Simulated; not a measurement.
MnRh: several calculations on one system

## 1. Vibrations

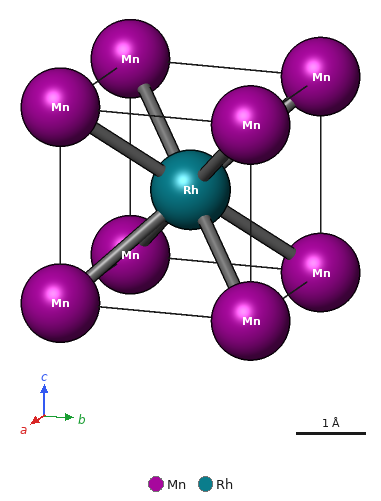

Normal modes of crystalline MnRh, space group Pm-3m (No. 221), at the zone centre. Style: ball-and-stick. Shown: the cell of the calculation, slightly off an axis.

All numbers below come from DFT LDA, scalar-relativistic, plane waves, PAW.

The input:
```yaml
crystal:
  lattice:
    - [2.953893349, 0.0, 0.0]
    - [0.0, 2.953893349, 0.0]
    - [0.0, 0.0, 2.953893349]
  atoms:
    - { symbol: Mn, position: [0.0, 0.0, 0.0], spin: 3.52 }
    - { symbol: Rh, position: [0.5, 0.5, 0.5], spin: 0.67 }
basis:
  ecutwfc: 420
kpoints:
  mp_grid: { grid: [14, 14, 14] }
hamiltonian:
  xc: lda
scf:
  occupations: { method: gaussian, width: 0.2 }
output:
  eigenvalues: true
  populations: true
magnetization:
  spin_polarized: true
phonons:
  method: dfpt
  eigenvectors: true
```

Run as
```bash
dft run input.yaml --threads 1 --pin off --max-ram 3072MiB --backend cpu --events-out ev --progress --plain --runs-dir out
```

The frequencies depend somewhat on the k-mesh and the smearing.

**List the optical modes.**

The calculation's cell holds 2 atoms, so there are 3 optical modes, in 1 level. The optical modes span T₁u. No level is unstable.

| level | symmetry | frequency (cm⁻¹) | activity |
| --- | --- | --- | --- |
| 1 | T₁u | 238 | infrared-active |

In this calculation the crystal has no gap, so free carriers would screen its infrared response.

The displacement patterns (one member of each degenerate set):

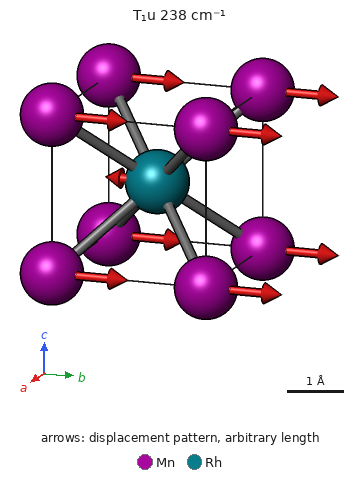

## 2. Vibrations

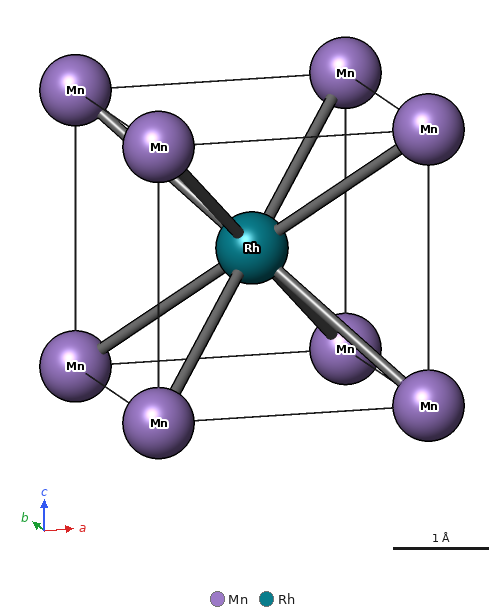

Phonons of solid MnRh at 1.02 times its rest volume, space group Pm-3m (No. 221), at the zone centre. A ball-and-stick model of the cell of the calculation, seen slightly off an axis.

These are results of DFT LDA, scalar-relativistic, plane waves, PAW, not measurements. (plane-wave cutoff 420 eV; k-point mesh 14 × 14 × 14; occupations gaussian; smearing width 0.2 eV; collinear spin)

The frequencies depend somewhat on the k-mesh and the smearing.

Which optical modes does it have, at what frequencies, and is it stable there?

Answer. The calculation's cell holds 2 atoms, so there are 3 optical modes, in 1 level. The optical modes span T₁u. No level is unstable.

```csv
level,symmetry,frequency (cm⁻¹),activity
1,T₁u,228,infrared-active
```

In this calculation the crystal has no gap, so free carriers would screen its infrared response.

The displacement patterns (one member of each degenerate set):

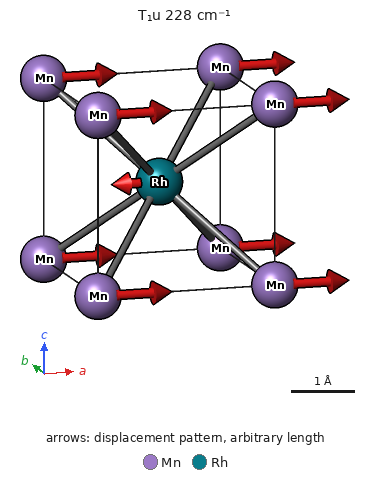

## 3. One mode

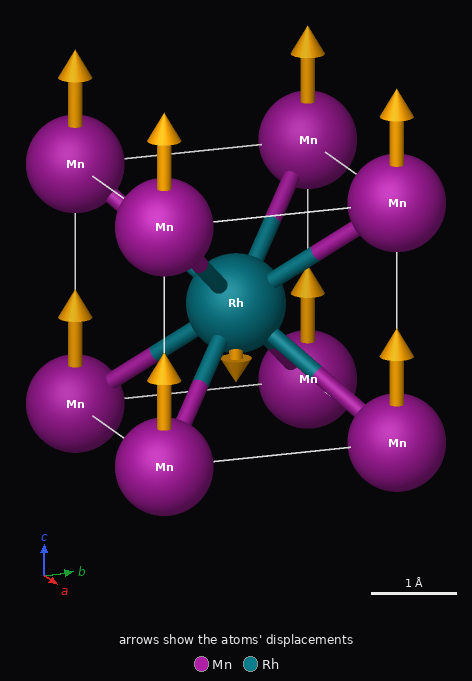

One vibrational mode of a crystal of MnRh relaxed at 5 GPa at the zone centre. The orange arrows give the relative displacements of the atoms. The picture is a ball-and-stick view of the cell of the calculation, seen slightly off an axis.

All numbers below come from an electronic-structure code, DFT LDA, scalar-relativistic, plane waves, PAW.

Input file:
```yaml
crystal:
  lattice:
    - [2.9332887856, 0.0, 0.0]
    - [0.0, 2.9332887856, 0.0]
    - [0.0, 0.0, 2.9332887856]
  atoms:
    - { symbol: Mn, position: [0.0, 0.0, 0.0], spin: 3.47 }
    - { symbol: Rh, position: [0.5, 0.5, 0.5], spin: 0.68 }
basis:
  ecutwfc: 420
kpoints:
  mp_grid: { grid: [14, 14, 14] }
hamiltonian:
  xc: lda
scf:
  occupations: { method: gaussian, width: 0.2 }
output:
  eigenvalues: true
  populations: true
magnetization:
  spin_polarized: true
phonons:
  method: dfpt
  eigenvectors: true
```

Run as
```bash
dft run input.yaml --threads 1 --pin off --max-ram 3072MiB --backend cpu --events-out ev --progress --plain --runs-dir out
```

The frequencies depend somewhat on the k-mesh and the smearing.

Q: Describe the mode and give its frequency.

A: This is the T₁u mode (triply degenerate; one member of the set is drawn) at 249 cm⁻¹, the only optical level, infrared-active by symmetry. The Mn sublattice moves against the Rh sublattice, along c; the kinetic energy is shared as Mn 65 %, Rh 35 %. In this calculation the crystal has no gap, so free carriers would screen its infrared response.

## 4. One mode

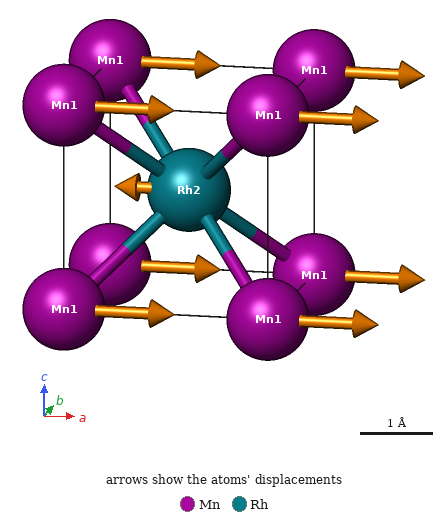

One vibrational mode of a crystal of MnRh at 0.98 times its rest volume at the zone centre. The orange arrows give the relative displacements of the atoms. Style: ball-and-stick. Shown: the cell of the calculation, slightly off an axis.

Theory: DFT LDA, scalar-relativistic, plane waves, PAW. Settings: plane-wave cutoff 420 eV; k-point mesh 14 × 14 × 14; occupations gaussian; smearing width 0.2 eV; collinear spin.

The frequencies depend somewhat on the k-mesh and the smearing.

### Describe the mode and give its frequency.

This is the T₁u mode (triply degenerate; one member of the set is drawn) at 248 cm⁻¹, the only optical level, infrared-active by symmetry. The Mn sublattice moves against the Rh sublattice, along a; the kinetic energy is shared as Mn 65 %, Rh 35 %. In this calculation the crystal has no gap, so free carriers would screen its infrared response.

Timing: 4 timed runs behind this (LDA phonon) took 91 to 95 s of wall time each, on one thread of Arm Neoverse V1 or Arm Neoverse V2. The hosts were shared, and the program was a development build.
